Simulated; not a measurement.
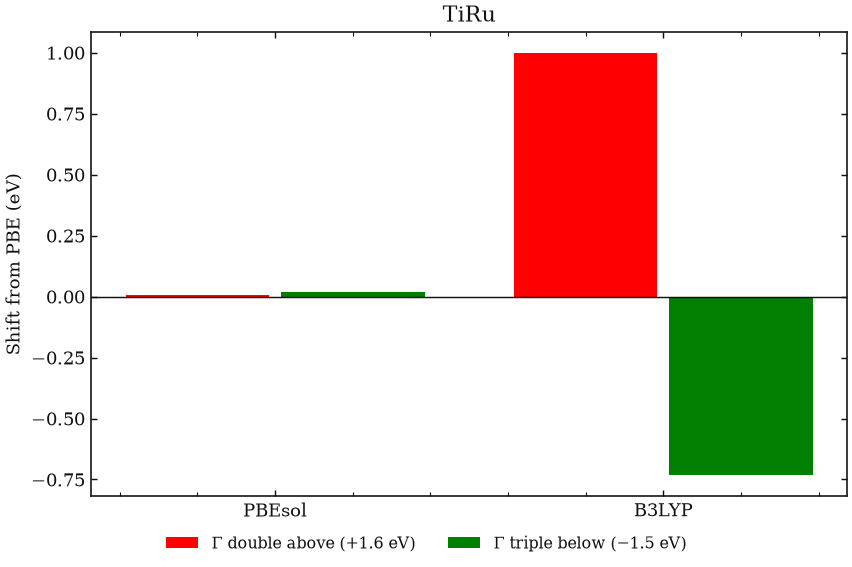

Levels near the Fermi level of CsCl-type TiRu, space group Pm-3m, 2 atoms in the cell (cubic a = 3.067 Å), a metal, by three methods on one cell, as shifts from PBE. Each level is counted from the Fermi level of its run and named by k point, degeneracy (spin aside) and side; the legend gives its PBE energy.

**Which method departs most from PBE, and how?**

B3LYP: it moves Γ double above by +1.00 eV and Γ triple below by −0.73 eV. Exact exchange pushes filled levels down from the Fermi level and so widens the occupied bands. At these levels the other method stays within 0.02 eV of PBE.

```csv
method,Γ double above (eV),Γ triple below (eV)
PBE,1.56,−1.45
PBEsol,1.56,−1.44
B3LYP,2.55,−2.19
```

Settings. PBE: built-in PAW, 9×9×9 k mesh, 420 eV cutoff, Fermi-Dirac smearing of 0.05 eV. PBEsol: built-in PAW, 9×9×9 k mesh, 420 eV cutoff, Fermi-Dirac smearing of 0.05 eV. B3LYP: built-in PAW, 5×5×5 k mesh, 420 eV cutoff, Fermi-Dirac smearing of 0.05 eV. No run carries moments or holds spin-orbit coupling.

PBEsol and B3LYP: the PAW data sets were made with another functional. B3LYP: the k mesh is coarse, so the values aren't converged, least of all with exact exchange. B3LYP: unscreened exact exchange wrongly thins out the states at the Fermi level of a metal. The meshes or smearings differ, which moves the Fermi levels.

Wall-clock times with 2 atoms in the input: PBE single point, 1.1 s on 2 threads of Intel Xeon Platinum 8259CL (Skylake/Cascade Lake); PBEsol band structure, 4.2 s on 2 threads of Intel Xeon at 2.5 GHz (Skylake/Cascade Lake); B3LYP single point, 14 s on one NVIDIA H100 GPU, with 2 threads of AMD EPYC 7R13 (Zen 3). The times give a sense of scale, and aren't a controlled comparison. The hosts were shared, and the program was a development build.
